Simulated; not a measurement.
TiAu: geometry relaxation (part 2 of 2)

The same run, continued: TiAu (2 atoms in the cell); DFT PBEsol, scalar-relativistic, plane waves, PAW, no spin polarisation; cutoff 420 eV, 14×14×14 k-mesh, Fermi–Dirac smearing of 0.15 eV. The structure derives from an entry of the Crystallography Open Database. It belongs to a series of runs on one base structure; here: cell and atoms relaxed tightly for response.

Geometry of the input (Å; fractional positions):
```
3.2178  0.0000  0.0000
0.0000  3.2178  0.0000
0.0000  0.0000  3.2178
Ti 0.5000  0.5000  0.5000
Au 0.0000  0.0000  0.0000
```

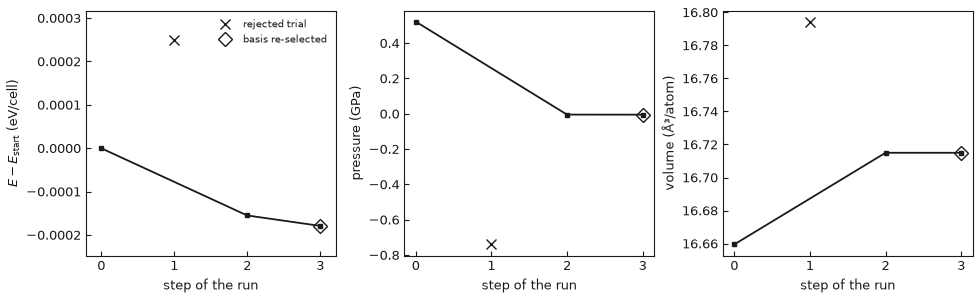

Fig. 1: Progress of the relaxation, step by step (the first geometry is step 0 here and step 1 in the log). The atoms keep their places relative to the cell (all moves are under 0.005 Å). The volume changes by +0.3 %, with a = b = c 3.218 → 3.221 Å (+0.1 %). The space group stays Pm-3m (No. 221). Over 2 geometry steps the energy falls by 0.2 meV per cell of the calculation. All forces vanish by symmetry, so only the cell relaxes. The pressure goes from 0.52 to −0.01 GPa. The line search rejected the trial step at point 1 (counted from 0) and went back. A last SCF at the same geometry on a re-selected plane-wave basis shifts the energy by next to nothing (0.0 meV per cell of the calculation).

```
basis re-selected at this cell: Δ(F+E_penalty+E_count) = -2.394e-5 eV, ΔP = -0.000 GPa vs the last step (what re-selecting the basis moved, of the pressure what is left beyond the Pulay correction that the steps carried, after the strain that the cell walked since its last selection, with what the two solves' SCF thresholds leave and, on support functions, any second-order correction that the steps lacked; it is no measure of the basis error at this ecutwfc). This SCF's stress stands 5.00e-3 GPa from its target on what of the cell is left free (relax.cell.stress_tol is 1.00e-2 GPa) and its largest allowed force component is 1.81e-29 eV/Å (relax.f_tol is 1.00e-3 eV/Å): within both
SCF converged after 9 iterations
Free energy (F): -15481.794286 eV
Harris-Foulkes:  -15481.794286 eV  (|F-HF|=3.64e-12)
Internal energy: -15481.569136 eV  (E = F + TS)
E sigma→0 (E₀):  -15481.681711 eV
Entropy (-TS):   -0.225150 eV (-112.575 meV/atom)
Fermi energy:    17.856108 eV
--- Per-component energies (eV) ---
  E_band       = -384.751977
  E_kinetic    = 876.356689
  E_local      = -2607.246798  (includes V_loc(G=0)·N_el)
  E_nonlocal   = 83.355804
  E_hartree    = 1096.063527
  E_xc         = -324.698141
  E_vxc        = -398.000357  (∫ρ·V_xc dr)
  E_paw        = -10586.172809  (= ΣΔE_a)
  E_vpaw       = -531.345848  (= ΣTr[D̂ρ^β])
  E_aug_tail   = 0.001478  (compensation charges beyond the density's cutoff)
  E_ewald      = -4019.677750
  E_core_change = 0.448863  (= ΣΔE_core)
  E_smearing   = -0.225150  (= −TS)
  E_closure    = -0.000000  (closes the sum)
  Σ components = -15481.794286   (vs F -15481.794286, Δ=0.00e0)
--- Forces (eV/Å), atoms counted from 1 ---
  atom   1  Ti     0.00000000     0.00000000     0.00000000
  atom   2  Au    -0.00000000    -0.00000000     0.00000000
  max |Σ_I F_I| component: 3.10e-29 eV/Å
--- Stress (GPa, compression-positive) ---
       -0.005004       0.000000       0.000000
        0.000000      -0.005004      -0.000000
        0.000000      -0.000000      -0.005004
  P = ⅓ Tr σ = -0.0050 GPa (-0.050 kbar)
--- Band table (eV; the first three rows and the last of 120) ---
  k-point 0: bands = ["-88.5143", "-39.8632", "-39.8632", "-39.8632", "-39.2813", "-15.5663", "-15.5663", "-15.5663", "8.9569", "11.4273", "11.4273", "13.4114", "13.4114", "13.4114", "18.1739", "18.1739", "19.9285", "19.9285", "19.9285", "24.6734", "24.6734"]
  k-point 1: bands = ["-88.5143", "-39.8659", "-39.8631", "-39.8631", "-39.2794", "-15.5739", "-15.5660", "-15.5660", "9.0492", "11.4547", "11.4822", "13.3904", "13.3904", "13.4255", "18.1215", "18.1876", "19.7858", "19.7858", "19.9014", "24.2003", "24.9354"]
  k-point 2: bands = ["-88.5142", "-39.8733", "-39.8627", "-39.8627", "-39.2743", "-15.5949", "-15.5649", "-15.5649", "9.3184", "11.5335", "11.6439", "13.3322", "13.3322", "13.4656", "17.9729", "18.2035", "19.4406", "19.4406", "19.8251", "23.1256", "25.6370"]
  k-point 119: bands = ["-88.5124", "-39.8879", "-39.8879", "-39.8879", "-39.2453", "-15.6824", "-15.6824", "-15.6824", "12.0202", "12.0202", "12.0202", "14.5415", "14.5415", "15.8653", "15.8653", "15.8653", "20.1865", "20.1865", "20.3164", "25.5988", "25.5988"]
--- Relaxed structure (3 steps of the walk, 2 accepted, 1 SCFs on fresh bases) ---
  F+E_penalty+E_count = -15481.79428601 eV   max|allowed force component| = 1.814e-29 eV/Å   (the final SCF, on the basis selected at the relaxed cell)
  cell:  # Å, volume = 33.4300 Å³
    - [3.2214052498692567, -1.6049416203226964e-34, 0.0]
    - [-1.6049416203226964e-34, 3.2214052498692567, 8.024708101613482e-36]
    - [0.0, 8.024708101613482e-36, 3.2214052498692567]
  atoms:
    - { symbol: Ti, position: [0.49999999999999994, 0.49999999999999994, 0.49999999999999994] }
    - { symbol: Au, position: [-6.804352922553322e-48, 1.7010882306383304e-48, 0.0] }
```

Trajectory as extended XYZ (Å, eV, eV/Å), 4 frames, from step=1 to step=4:
```
2
Lattice="3.2178 0.0000 0.0000 0.0000 3.2178 0.0000 0.0000 0.0000 3.2178" Properties=species:S:1:pos:R:3:forces:R:3 step=1 energy=-15481.79411 pressure_GPa=0.52
Ti    1.6089    1.6089    1.6089    0.0000   0.0000   0.0000
Au    0.0000    0.0000    0.0000    0.0000   0.0000   0.0000
2
Lattice="3.2265 0.0000 0.0000 0.0000 3.2265 0.0000 0.0000 0.0000 3.2265" Properties=species:S:1:pos:R:3:forces:R:3 step=2 energy=-15481.79386 pressure_GPa=-0.74 accepted=F
Ti    1.6132    1.6132    1.6132    0.0000   0.0000   0.0000
Au    0.0000    0.0000    0.0000    0.0000   0.0000   0.0000
2
Lattice="3.2214 0.0000 0.0000 0.0000 3.2214 0.0000 0.0000 0.0000 3.2214" Properties=species:S:1:pos:R:3:forces:R:3 step=3 energy=-15481.79426 pressure_GPa=-0.00
Ti    1.6107    1.6107    1.6107    0.0000   0.0000   0.0000
Au    0.0000    0.0000    0.0000    0.0000   0.0000   0.0000
2
Lattice="3.2214 0.0000 0.0000 0.0000 3.2214 0.0000 0.0000 0.0000 3.2214" Properties=species:S:1:pos:R:3:forces:R:3 step=4 energy=-15481.79429 pressure_GPa=-0.01
Ti    1.6107    1.6107    1.6107    0.0000   0.0000   0.0000
Au    0.0000    0.0000    0.0000    0.0000   0.0000   0.0000
```

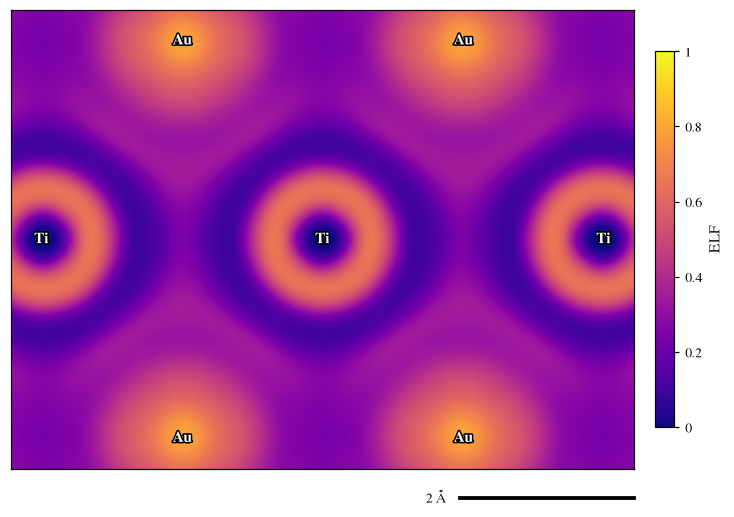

Fig. 2: ELF on the (101̄) plane of the conventional cell. The section cuts through Ti and Au sites. Ti–Au (2.79 Å): the ELF is about 0.30 at the midpoint, which marks a largely ionic contact. The strong features right at Ti and Au lie inside the PAW spheres (semicore, d or f shells) and say nothing about bonding. Core electrons are frozen (PAW), so the fields are smoothed inside the atomic spheres.

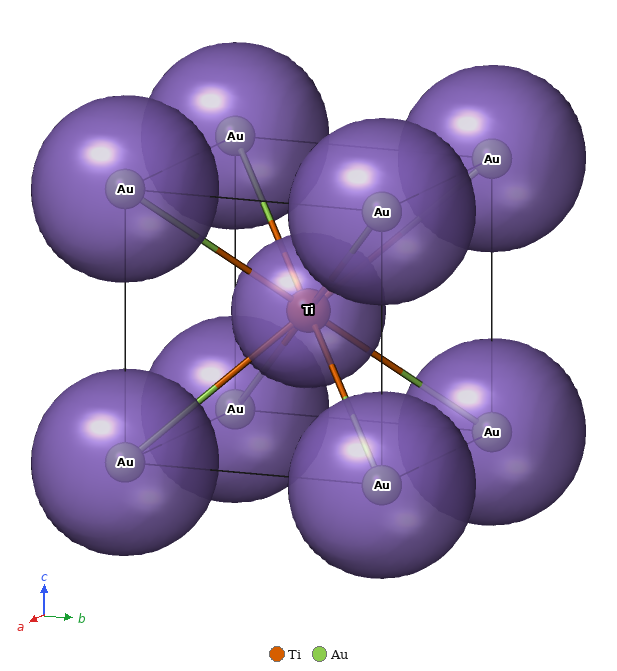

Fig. 3: Isosurface of the valence electron density at 0.6 e/Å³ (purple), seen slightly off an axis. Sticks mark near contacts. The outline is the cell set on symmetry axes. At this value the density breaks into separate islands; it holds about 80 % of the electrons treated as valence (semicore included). It is pinched off along the Ti–Au (2.79 Å) contacts. On the grid the lowest density along these lines, outside the cores, is 0.25 e/Å³ (Ti–Au, 2.79 Å).

Key numbers:

```tsv
quantity	value
outcome	converged
space group (tolerance 0.01 Å)	Pm-3m (221)
electrons treated	31
free energy	−15481.7943 eV
Fermi energy	17.856 eV
gap on the k-point mesh	none (metallic)
pressure	−0.01 GPa
final volume	33.43 Å³
largest force (length of the vector) at the end	under 0.001 eV/Å
final cell	a = 3.221 Å, b = 3.221 Å, c = 3.221 Å, α = 90.00°, β = 90.00°, γ = 90.00°
wall time	19 s
peak memory	0.38 GiB
```

Results for this metal are sensitive to the k-point mesh. Spin–orbit coupling is left out, which matters for Au.

Hardware: one thread of Arm Neoverse V2. The host was shared, and the program was a development build.
